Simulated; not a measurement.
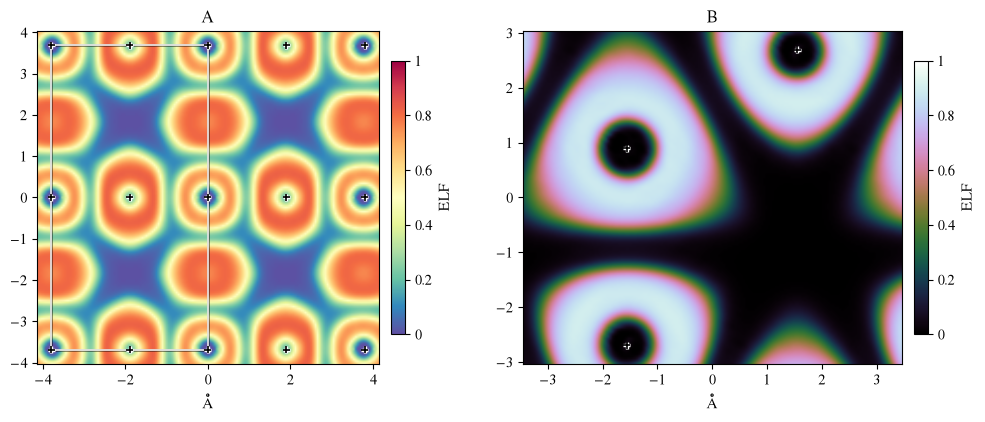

The ELF of 2 systems, each on a plane through atoms (crosses mark nuclei in the plane).

The calculation used DFT, PBE with spin-orbit coupling, plane waves, PAW.

System 1: CsBr, the (001) plane of the conventional cell. Space group P6₃/mmc; started from the wurtzite prototype, which need not be the ambient phase.

```
Cs Br
1.0
     6.21573    0.00000    0.00000
    -3.10786    5.38298    0.00000
     0.00000    0.00000    7.26210
Cs Br
2 2
Direct
  0.33333 0.66667 0.75000
  0.66667 0.33333 0.25000
  0.33333 0.66667 0.25000
  0.66667 0.33333 0.75000
```

System 2: WO3, the (11̄0) plane of the conventional cell. Space group P6/mmm; started from the measured structure prototype, which need not be the ambient phase; computed pressure about 5 GPa in this cell.

```
W O
1.0
     7.38188    0.00000    0.00000
    -3.69094    6.39290    0.00000
     0.00000    0.00000    3.79686
W O
3 9
Direct
  0.50000 0.00000 0.00000
  0.50000 0.50000 0.00000
  0.00000 0.50000 0.00000
  0.50000 0.00000 0.50000
  0.50000 0.50000 0.50000
  0.00000 0.50000 0.50000
  0.21424 0.42849 0.00000
  0.78576 0.21424 0.00000
  0.57151 0.78576 0.00000
  0.78576 0.57151 0.00000
  0.21424 0.78576 0.00000
  0.42849 0.21424 0.00000
```

Which map belongs to which system?

Answer. Panel A is system 2, WO3: the plane holds W and O. W–O (1.90 Å): the ELF peaks at about 0.80 in the valence shell of O, 0.6 Å from its nucleus, and drops to about 0.25 between the two atoms. Panel B is system 1, CsBr: the plane holds Cs and Br. Cs–Br (3.59 Å): the ELF is about 0.05 at the midpoint (a largely ionic contact).

Of two timed runs behind this (inputs of 4 to 12 atoms), the shorter took 79 s of wall time and the longer 1.9 min, on 2 to 4 threads of Arm Neoverse N1. Launch command of the longer: `dft run input.yaml --threads 4 --pin off --max-ram 7372MiB --backend cpu --events-out ev --progress --plain --runs-dir out`. The hosts were shared, so the times are rough. The program was a development build.
